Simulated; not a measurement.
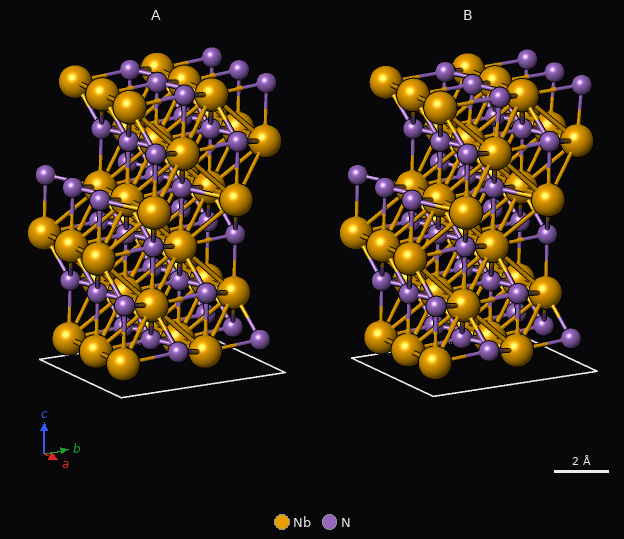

Two geometries of a slab of composition NbN (cut from the P-6m2 phase), drawn at one scale. One is the start of a relaxation, the other its converged end. A ball-and-stick model of the 3 × 2 repeat of the cell, outlined in the plane, without the vacuum, seen slightly off an axis.

All numbers below come from an electronic-structure code, DFT PBEsol, scalar-relativistic, plane waves, PAW. Settings: plane-wave cutoff 420 eV; k-point mesh 13 × 9 × 1; occupations gaussian; smearing width 0.1 eV; no spin polarisation; dipole correction; atoms relaxed in a fixed cell; force threshold 0.02 eV/Å; at most 60 steps.

Which geometry has the lower energy?

Answer. Structure B is the relaxed one. Case: (1 0 1) slab, atoms relaxed. The slab is the (1 0 1) face of NbN. An N atom moves most relative to the structure's centre: 0.16 Å at 56° to the normal (−c side). Largest moves by element: N 0.16 Å, Nb 0.05 Å. The cell doesn't change. Near-neighbour distances that change, for instance: N–Nb 2.216 → 2.389 Å, N–Nb 2.216 → 2.076 Å, N–Nb 2.216 → 2.120 Å, N–Nb 2.216 → 2.146 Å. Among the angles between lasting bonds that change: Nb–N–Nb 82.9° → 90.0°, Nb–N–Nb 82.9° → 86.8°, Nb–N–Nb 135.0° → 132.9°. After 4 accepted moves (5 points after the start) the energy has fallen by 0.255 eV per cell of the calculation. The largest force component goes from 1.4 to 0.012 eV/Å. 1 step only repeated the SCF at the same geometry. The run took roughly 13 core-minutes on a shared host.
